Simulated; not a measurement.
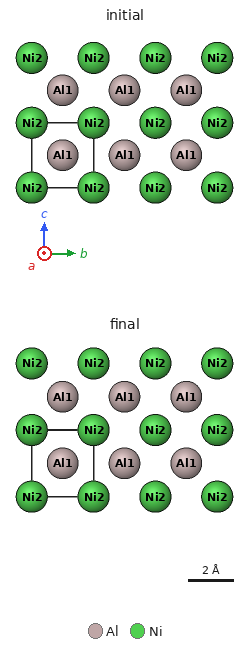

The structure of crystalline AlNi (set up in P4/mmm) before (top) and after (bottom) a relaxation, at one scale.

The picture is a spheres-only view of the cell of the calculation, repeated 1 × 3 × 2 with one cell outlined, seen along the a axis.

Case: biaxial strain in the a-b plane of -3.0 %; c and atoms relaxed.

These are results of DFT PBEsol, scalar-relativistic, plane waves, PAW, not measurements. (plane-wave cutoff 420 eV; k-point mesh 18 × 18 × 18; occupations gaussian; smearing width 0.1 eV; no spin polarisation; cell relaxed at fixed a, b, gamma; force threshold 0.008 eV/Å; at most 40 steps)

Describe what moved and what it gained.

The energy falls by 5.3 meV per atom in 4 accepted moves (6 points after the start). All forces vanish by symmetry, so only the cell relaxes. Pressure: 8.28 GPa at the start and 3.26 GPa at the end. At 2 points the geometry stayed and the basis and grid were re-selected for the new cell (energy shift of 0.1 meV per atom at most each time). The atoms keep their places relative to the cell (all moves are under 0.005 Å). Cell: a = b unchanged at 2.776 Å, c 2.914 → 2.992 Å (+2.7 %). Volume +2.7 %. Near-neighbour distances that change, for instance: Al1–Ni2 2.445 → 2.468 Å. The space group stays P4/mmm (No. 123).

Run time: the PBEsol cell relaxation behind this (2 atoms in its input) took 65 s of wall time on one thread of Arm Neoverse V2, with a peak memory of 0.47 GiB. Launch command: `dft run input.yaml --threads 1 --pin off --max-ram 2560MiB --backend cpu --events-out ev --progress --plain --runs-dir out`. The host was shared, and the program was a development build.
